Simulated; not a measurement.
System: ScAl.

```
Sc Al
1.0
     3.30770    0.00000    0.00000
     0.00000    3.30770    0.00000
     0.00000    0.00000    3.30770
Sc Al
1 1
Direct
  0.50000 0.50000 0.50000
  0.00000 0.00000 0.00000
```

Space group Pm-3m; a cell that goes back to a database of computed crystals (as listed there, or changed since), not necessarily the ambient phase.

Theory: DFT LDA, scalar-relativistic, plane waves, PAW.

**What will maps of the valence pseudo-density and electron localisation function show?**

Sc–Al (2.86 Å): ρ at the midpoint is about 0.17 e/Å³; the ELF peaks at about 0.60 in the valence shell of Al, 1.0 Å from its nucleus, and is about 0.25 at the midpoint; no localised pair shows between them.

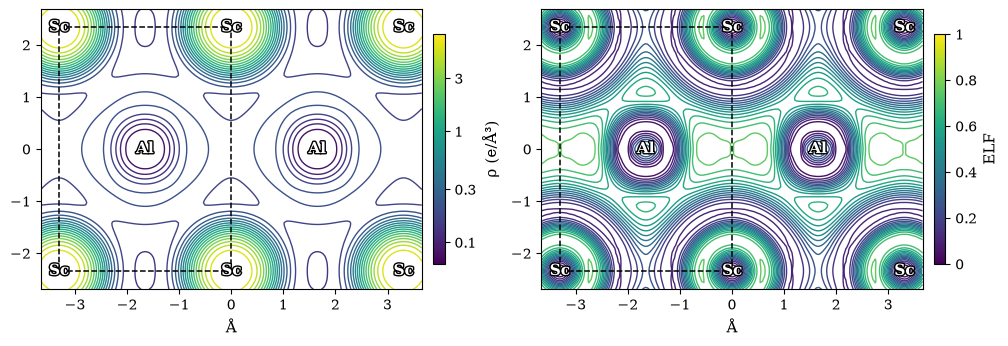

Computed valence pseudo-density and electron localisation function on the (101̄) plane of the conventional cell, in this order. 

Time and hardware: a run of the LDA cell relaxation behind this (2 atoms in its input) took 9.9 s (wall time) on one thread of Intel Xeon Platinum 8375C (Ice Lake), with a peak memory of 0.4 GiB. The host was shared with other jobs. The program was a development build.
